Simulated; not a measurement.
# Al$_{16}$P$_{16}$O: nudged elastic band (part 3 of 3)

Al$_{16}$P$_{16}$O (defect cell, 33 atoms in the cell); DFT PBEsol, scalar-relativistic, plane waves, PAW, no spin polarisation; cutoff 420 eV, 2×2×2 k-mesh, Gaussian smearing of 0.02 eV. The structure derives from a Materials Project entry. It belongs to a series of runs on one base structure; here: climbing-image band for the jump of O by 1.06 A.

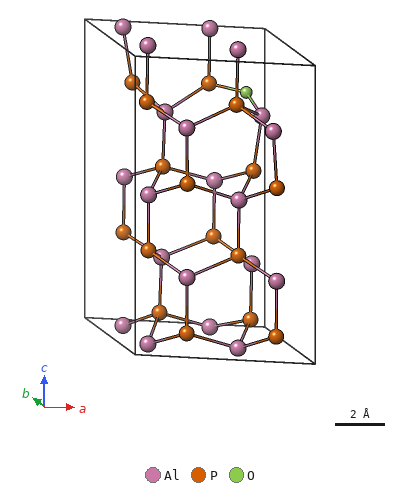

Fig. 1: The input geometry (ball-and-stick view of the cell of the calculation, seen slightly off an axis).

**Output, continued**
```
  k-point 7: bands = ["-15.1356", "-5.7761", "-5.7161", "-5.6926", "-5.4967", "-5.0282", "-4.7986", "-4.7825", "-4.7416", "-4.6897", "-4.6692", "-4.6241", "-4.3718", "-4.2900", "-4.1745", "-4.1307", "-4.0664", "-2.2151", "-0.7911", "-0.4512", "-0.0231", "0.0309", "0.0887", "0.2440", "0.3867", "0.4721", "0.5454", "0.6084", "0.6612", "0.7098", "0.9815", "1.4478", "1.7787", "1.8124", "1.8984", "1.9774", "1.9978", "2.0180", "2.0609", "2.1926", "2.2098", "2.2859", "2.3720", "2.4370", "2.5177", "2.6447", "2.7535", "2.8490", "2.9863", "3.0783", "3.3091", "3.5654", "3.5922", "3.6230", "3.8345", "3.8523", "3.8675", "3.9231", "4.0818", "4.1578", "4.2258", "4.2713", "4.4254", "4.4627", "4.5107", "4.5493", "4.8677", "7.4812", "7.6198", "7.6883", "7.7868", "7.9742", "8.2535", "8.3995", "8.4360", "8.4577", "8.5717", "8.6221", "8.6560", "8.7247", "8.8039", "8.8569", "9.0057", "9.1578", "9.1938", "9.3223", "9.4428", "9.5977", "9.9788", "10.0804", "10.1004", "10.1325", "10.1724", "10.2828", "10.3775", "10.4940", "10.5131", "10.5403", "10.6071", "10.6360"]
this run last wrote the band of iteration 9 to [file]
--- NEB band (7 images, 9 band iterations, 348 SCF iterations) ---
  forward barrier  = 0.460828 eV
  backward barrier = 0.460829 eV
  lagrangian_above_aufbau_ev (what the smearing adds, to first order; not taken off the barriers): saddle image -0.000000 eV, end points +0.000000 and +0.000000 eV
  climbing image's point = of an order that was not read
  energies are F+E_penalty+E_count in eV, relative to image 0
  image     s (Å)  Δ vs image 0  max|band force component| (eV/Å)
      0    0.0000      0.000000                                 —
      1    0.5723      0.048995                          3.264e-2
      2    1.1444      0.137670                          3.271e-2
  *   3    1.7163      0.460828                          2.134e-2
      4    2.2884      0.137677                          3.388e-2
      5    2.8606      0.049006                          3.371e-2
      6    3.4330     -0.000002                                 —
  climbing-image geometry (image 3):
  cell:  # Å, volume = 654.9962 Å³
    - [3.8616872883, 6.6886385864, 0.0]
    - [3.8616872884, -6.6886385864, 0.0]
    - [0.0, 0.0, -12.6792607023]
  atoms:
    - { symbol: Al, position: [0.1744526582153278, 0.33818281565074326, 0.5014680662329304] }
    - { symbol: Al, position: [0.17694647429069119, 0.3382826284370968, 1.0014860130540566] }
    - { symbol: Al, position: [0.17445511030369953, 0.8362561953579835, 0.5014622704222249] }
    - { symbol: Al, position: [0.1769523710986688, 0.8386823120094574, 1.0014743495085645] }
    - { symbol: Al, position: [0.6665891861675435, 0.3332979070548464, 0.4989992996769399] }
    - { symbol: Al, position: [0.676426194853274, 0.33820947009599345, 0.9965977454418837] }
    - { symbol: Al, position: [0.676864260036866, 0.8384357729081552, 0.5005966816470786] }
    - { symbol: Al, position: [0.687164449470269, 0.8435868568790865, 1.0174650864464507] }
    - { symbol: Al, position: [0.3415669794826861, 0.6707830705605826, 0.2509381741753289] }
    - { symbol: Al, position: [0.30261935715878674, 0.6512992617395872, 0.7509776706959336] }
    - { symbol: Al, position: [0.3407437270677351, 0.1703793472932406, 0.24953891041364923] }
    - { symbol: Al, position: [0.3406119357379785, 0.1703072895725216, 0.7530514963719647] }
    - { symbol: Al, position: [0.84316113294353, 0.6694487805691963, 0.2539099636040941] }
    - { symbol: Al, position: [0.8359649378164493, 0.6815542970477841, 0.7450125839842894] }
    - { symbol: Al, position: [0.843159440146836, 0.17373438285218534, 0.2539233538571789] }
    - { symbol: Al, position: [0.8359998460947011, 0.1543951347907883, 0.7449991839903887] }
    - { symbol: P, position: [0.17713380892103736, 0.33857768226688123, 0.3142185998200899] }
    - { symbol: P, position: [0.15931729779149828, 0.323691295176155, 0.8151208610153505] }
    - { symbol: P, position: [0.1771341518995878, 0.8385630221563329, 0.3142107887286291] }
    - { symbol: P, position: [0.15929960830299122, 0.8356156122100082, 0.8151059298394798] }
    - { symbol: P, position: [0.6713823557639444, 0.33570892297342947, 0.31314947644141033] }
    - { symbol: P, position: [0.6789919009347928, 0.33947333318830175, 0.8085056324790514] }
    - { symbol: P, position: [0.6750912275261427, 0.8375523194418556, 0.3128018609583941] }
    - { symbol: P, position: [0.6053996977001479, 0.802715875556512, 0.8406989305938852] }
    - { symbol: P, position: [0.343975264652883, 0.6719972402542487, 0.06292192850027009] }
    - { symbol: P, position: [0.3431276717777793, 0.67155703215482, 0.5652364650611125] }
    - { symbol: P, position: [0.34455001944454744, 0.17228010715051867, 0.06212878599885584] }
    - { symbol: P, position: [0.3362121380219872, 0.16809673387443974, 0.5652653733093923] }
    - { symbol: P, position: [0.8476185563778723, 0.667250764367018, 0.06745734356015717] }
    - { symbol: P, position: [0.8385575791176376, 0.6650377460195058, 0.5586277832782589] }
    - { symbol: P, position: [0.8476180210310693, 0.18037428323223437, 0.06747365576043744] }
    - { symbol: P, position: [0.8385555361780401, 0.17352972966163493, 0.5586153572607117] }
    - { symbol: O, position: [-0.20234756052699954, -0.10120955460314279, 0.7467651095715618] }
```

**The last band as extended XYZ (Å, eV, eV/Å)**
```
33
Lattice="3.8617 6.6886 0.0000 3.8617 -6.6886 0.0000 0.0000 0.0000 -12.6793" Properties=species:S:1:pos:R:3:forces:R:3 image=0 energy=-20810.97831
Al    1.9014   -1.0678   -6.3435    0.0000   0.0006   0.0002
Al    1.9120   -1.1240  -12.6757    0.0022  -0.0040   0.0033
Al    3.8784   -4.4056   -6.3130    0.0048   0.0001  -0.0004
Al    3.8586   -4.4643  -12.6747   -0.0038   0.0032   0.0034
Al    3.8561    2.2644   -6.3159   -0.0052   0.0032  -0.0051
Al    3.9047    2.1662  -12.6830    0.0035  -0.0010   0.0046
Al    5.8107   -1.0511   -6.3581    0.0004  -0.0056  -0.0009
Al    5.7566   -1.2762  -12.7928   -0.0032   0.0037   0.0006
Al    3.8456   -2.2114   -3.2300   -0.0015   0.0007   0.0036
Al    3.8149   -1.9836   -9.4354    0.0110   0.0009  -0.0116
Al    1.9363    1.1241   -3.1489    0.0008  -0.0017   0.0018
Al    1.9058    1.1391   -9.5067   -0.0046   0.0006  -0.0040
Al    5.8179    1.1028   -3.1416   -0.0008   0.0008   0.0122
Al    6.0491    1.4563   -9.4407   -0.0083   0.0070  -0.0121
Al    3.8734    4.4412   -3.1871    0.0016  -0.0006   0.0049
Al    3.8826    4.2342   -9.5206    0.0126  -0.0032  -0.0064
P     1.9094   -1.0896   -3.9794    0.0000   0.0007   0.0006
P     1.8206   -1.0948  -10.2981   -0.0011   0.0024   0.0030
P     3.8742   -4.4527   -3.9492   -0.0017   0.0000  -0.0022
P     4.0667   -4.1234  -10.3336   -0.0043  -0.0023   0.0040
P     3.8790    2.2082   -3.9457    0.0013  -0.0008  -0.0004
P     3.9601    2.0277  -10.3110    0.0008  -0.0068  -0.0012
P     5.8096   -1.1109   -3.9771   -0.0006  -0.0012   0.0023
P     5.8493   -1.4129  -10.4261   -0.0179   0.0059   0.0053
P     3.7825   -2.2750   -0.8754    0.0049   0.0002  -0.0045
P     3.8564   -2.1573   -7.0841   -0.0017  -0.0024   0.0042
P     1.9339    1.1065   -0.7719    0.0001  -0.0004  -0.0063
P     1.9265    1.1587   -7.1348   -0.0018  -0.0005   0.0042
P     5.8258    1.0152   -0.7545   -0.0003  -0.0002  -0.0051
P     5.8095    1.2020   -7.1056   -0.0020  -0.0013   0.0050
P     3.8934    4.3888   -0.8220    0.0011  -0.0012  -0.0065
P     3.8510    4.4752   -7.1523   -0.0009   0.0024   0.0059
O    -1.0886   -0.0182  -10.1318    0.0148   0.0011  -0.0027
33
Lattice="3.8617 6.6886 0.0000 3.8617 -6.6886 0.0000 0.0000 0.0000 -12.6793" Properties=species:S:1:pos:R:3:forces:R:3 image=3 energy=-20810.51748
Al    1.9796   -1.0951   -6.3582    0.0007  -0.0009   0.0045
Al    1.9897   -1.0791  -12.6981   -0.0006  -0.0069  -0.0045
Al    3.9031   -4.4265   -6.3582   -0.0012   0.0006   0.0042
Al    3.9221   -4.4261  -12.6980   -0.0065   0.0029  -0.0041
Al    3.8613    2.2293   -6.3269    0.0013  -0.0004   0.0036
Al    3.9182    2.2622  -12.6361    0.0054   0.0031  -0.0039
Al    5.8516   -1.0807   -6.3472    0.0004   0.0009   0.0030
Al    5.9113   -1.0463  -12.9007   -0.0016  -0.0009  -0.0003
Al    3.9094   -2.2020   -3.1817    0.0014   0.0005   0.0028
Al    3.6837   -2.3322   -9.5218    0.0065   0.0027  -0.0079
Al    1.9738    1.1395   -3.1640   -0.0007  -0.0001  -0.0013
Al    1.9730    1.1391   -9.5481   -0.0007   0.0002   0.0072
Al    5.8412    1.1619   -3.2194    0.0012  -0.0001   0.0016
Al    5.8602    1.0328   -9.4462    0.0215  -0.0009   0.0076
Al    3.9269    4.4775   -3.2196    0.0003   0.0010   0.0016
Al    3.8246    4.5590   -9.4460    0.0074   0.0205   0.0066
P     1.9915   -1.0798   -3.9841    0.0028  -0.0012  -0.0009
P     1.8652   -1.0994  -10.3351   -0.0155  -0.0007   0.0050
P     3.9223   -4.4241   -3.9840    0.0004   0.0030  -0.0012
P     3.8421   -4.5236  -10.3349   -0.0078  -0.0115   0.0040
P     3.8891    2.2452   -3.9705    0.0004   0.0007   0.0038
P     3.9330    2.2709  -10.2513    0.0025   0.0008   0.0027
P     5.8414   -1.0866   -3.9661   -0.0037  -0.0022  -0.0051
P     5.4377   -1.3198  -10.6594   -0.0160  -0.0102   0.0141
P     3.9234   -2.1940   -0.7978    0.0013   0.0009  -0.0038
P     3.9184   -2.1967   -7.1668    0.0006   0.0003  -0.0033
P     1.9958    1.1523   -0.7877    0.0033   0.0018   0.0038
P     1.9475    1.1245   -7.1671    0.0002  -0.0002  -0.0011
P     5.8500    1.2064   -0.8553   -0.0020   0.0004  -0.0042
P     5.8064    1.1606   -7.0830   -0.0017   0.0055  -0.0045
P     3.9698    4.4630   -0.8555   -0.0008  -0.0018  -0.0034
P     3.9084    4.4481   -7.0828    0.0034  -0.0031  -0.0059
O    -1.1722   -0.6765   -9.4684   -0.0022  -0.0046  -0.0208
33
Lattice="3.8617 6.6886 0.0000 3.8617 -6.6886 0.0000 0.0000 0.0000 -12.6793" Properties=species:S:1:pos:R:3:forces:R:3 image=6 energy=-20810.97831
Al    1.9855   -1.1270   -6.3130    0.0025   0.0042  -0.0004
Al    1.9248   -1.1148  -12.6747    0.0009  -0.0049   0.0034
Al    3.8877   -4.5081   -6.3435    0.0005  -0.0003   0.0002
Al    3.8443   -4.4708  -12.6757   -0.0024   0.0039   0.0033
Al    3.8891    2.2073   -6.3159    0.0002  -0.0061  -0.0051
Al    3.8283    2.2984  -12.6830    0.0009   0.0035   0.0046
Al    5.8567   -1.1309   -6.3581   -0.0046   0.0032  -0.0009
Al    5.6347   -1.0652  -12.7928    0.0016  -0.0046   0.0007
Al    3.8694   -2.2525   -3.2300   -0.0002  -0.0017   0.0036
Al    4.0512   -2.3930   -9.4354    0.0062   0.0091  -0.0116
Al    1.9416    1.1148   -3.1489   -0.0011   0.0015   0.0018
Al    1.9394    1.0810   -9.5067   -0.0018  -0.0042  -0.0040
Al    5.7829    1.1339   -3.1871    0.0003   0.0017   0.0049
Al    5.6082    1.2453   -9.5206    0.0035   0.0126  -0.0064
Al    3.8640    4.4871   -3.1416    0.0002  -0.0011   0.0122
Al    4.2857    4.5105   -9.4407    0.0019  -0.0107  -0.0120
P     1.9427   -1.1071   -3.9492   -0.0008  -0.0015  -0.0022
P     2.3241   -1.1051  -10.3336   -0.0042  -0.0026   0.0040
P     3.8728   -4.4903   -3.9794    0.0006  -0.0003   0.0006
P     3.8239   -4.5645  -10.2981    0.0015  -0.0022   0.0030
P     3.8518    2.2553   -3.9457    0.0000   0.0015  -0.0004
P     3.7361    2.4157  -10.3110   -0.0055   0.0041  -0.0012
P     5.8044   -1.1019   -3.9771   -0.0014   0.0001   0.0023
P     5.5627   -0.9165  -10.4261   -0.0039  -0.0185   0.0053
P     3.7828   -2.2754   -0.8754    0.0027   0.0041  -0.0045
P     3.9216   -2.2703   -7.0841   -0.0029  -0.0003   0.0042
P     1.9252    1.1216   -0.7719   -0.0003   0.0002  -0.0063
P     1.9667    1.0891   -7.1348   -0.0014  -0.0013   0.0042
P     5.7475    1.1774   -0.8220   -0.0005   0.0015  -0.0065
P     5.8011    1.0975   -7.1523    0.0016  -0.0019   0.0059
P     3.7921    4.5377   -0.7545   -0.0004  -0.0002  -0.0051
P     3.9457    4.4302   -7.1056   -0.0021  -0.0011   0.0050
O    -0.5601   -0.9337  -10.1318    0.0083   0.0123  -0.0027
```

**Results in brief**

- outcome: converged
- barrier, forward: 0.461 eV
- barrier, backward: 0.461 eV
- electrons treated: 134
- wall time: 5.3 min (CPU time 17 min)
- peak memory: 3.1 GiB

**Remarks**

The order of the saddle point was not checked.

Hardware used: 4 threads of Intel Xeon Platinum 8488C (Sapphire Rapids). The host was shared, and the program was a development build.
